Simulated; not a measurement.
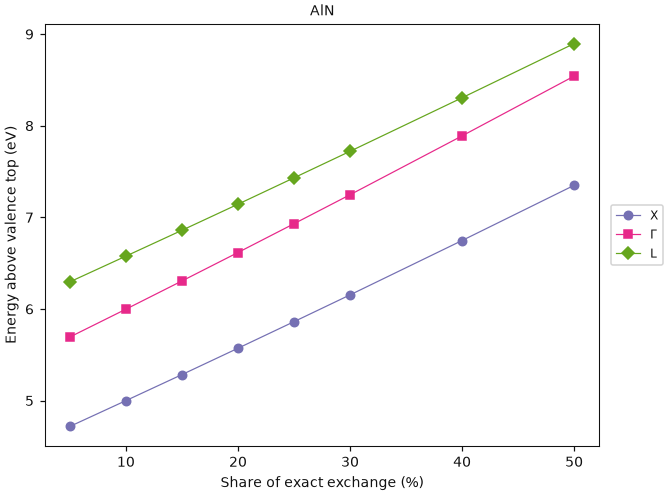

Lowest conduction level at each named k point, counted from the valence-band top at Γ.

System: rocksalt AlN, space group Fm-3m (No. 225), 2 atoms in the primitive cell; cubic a = 4.069 Å. The share of short-range exact exchange is varied in a hybrid of HSE form (ω = 0.2 Å⁻¹). Computed with an electronic-structure code: built-in PAW, no spin polarisation, no spin-orbit coupling, 6×6×6 k mesh, 420 eV cutoff.

Question: How does each level move from 5 % to 50 %?

Answer: X rises by 2.63 eV, Γ rises by 2.85 eV and L rises by 2.60 eV.

Question: Which of these conduction levels is lowest, and does that change?

Answer: The lowest is the one at X, over the whole range, so among these points the gap stays indirect.

Question: How fast do the levels move with the share?

Answer: Straight lines have slopes of +0.58 at X, +0.63 at Γ and +0.58 at L (eV for each 10 % of exact exchange).

The values:
| exact exchange | X (eV) | Γ (eV) | L (eV) |
| --- | --- | --- | --- |
| 5 % | 4.72 | 5.69 | 6.30 |
| 10 % | 5.00 | 6.00 | 6.58 |
| 15 % | 5.28 | 6.31 | 6.86 |
| 20 % | 5.57 | 6.62 | 7.14 |
| 25 % | 5.86 | 6.93 | 7.43 |
| 30 % | 6.15 | 7.25 | 7.72 |
| 40 % | 6.75 | 7.89 | 8.31 |
| 50 % | 7.35 | 8.54 | 8.90 |

The k mesh is coarse, so the values aren't converged, least of all with exact exchange. The PAW data sets were made with another functional. The usual form of AlN is wurtzite. So large a share of exact exchange usually overstates gaps.

Cost: 8 timed runs behind this (inputs of 2 atoms) needed 3.1 to 3.8 s of wall time each (median 3.2 s), on 2 threads of Arm Neoverse V2. Launch command: `dft run input.yaml --threads 2 --pin off --max-ram 5632MiB --backend cpu --events-out ev --progress --plain --runs-dir out`. The hosts were shared, and the program was a development build.
